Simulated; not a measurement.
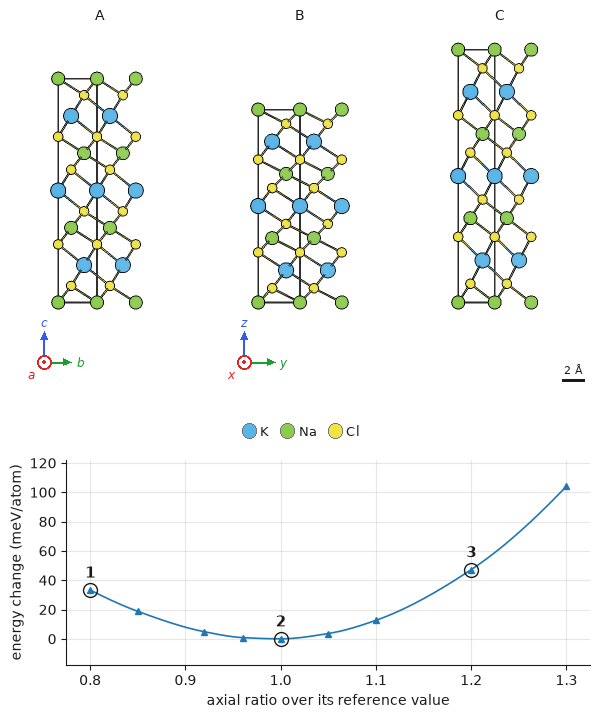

Energy scan for crystalline KNaCl2 (R-3m), in which the ratio of the cell's length along z to its lengths across, counted as 1 for the reference, is changed at fixed volume (a c/a path), with the atoms kept at their fractional coordinates. x, y and z are the Cartesian axes of the input. The frames are shuffled; the numbered points of the plot belong to them. The picture is a ball-and-stick view of the conventional cell (3 times the calculation's cell), repeated 2 × 2 × 1 with one cell outlined, seen along the a axis. Lengths and directions refer to the drawn axes.

The calculation used DFT PBEsol, scalar-relativistic, plane waves, PAW. Settings: plane-wave cutoff 420 eV; k-point mesh 9 × 9 × 9; occupations gaussian; smearing width 0.05 eV; no spin polarisation. Energies (free energies at the smearing named) are counted from the cell as listed in its source, which wasn't relaxed.

Question: Which frame belongs to which numbered point?

Answer: Point 1 is frame B (the relative ratio 0.80, 33.3 meV/atom); 2 is frame A (the relative ratio 1.00, 0.0 meV/atom); 3 is frame C (the relative ratio 1.20, 47.2 meV/atom). The lowest computed point lies at the relative ratio 1.00 (0.0 meV/atom). At the ends of the scan the energy is 33.3 meV/atom (0.80) and 104.1 meV/atom (1.30). The distortion keeps the space group R-3m. At the relative ratio 1.30 the cell of the drawing goes a 4.173 → 3.823 Å, b 4.173 → 3.823 Å, c 20.848 → 24.833 Å.

Run times: 9 of the runs behind this (PBEsol single point; inputs of 4 atoms) needed 2.4 to 2.8 s of wall time each (median 2.5 s), on one thread (processor not recorded). The program was a development build.
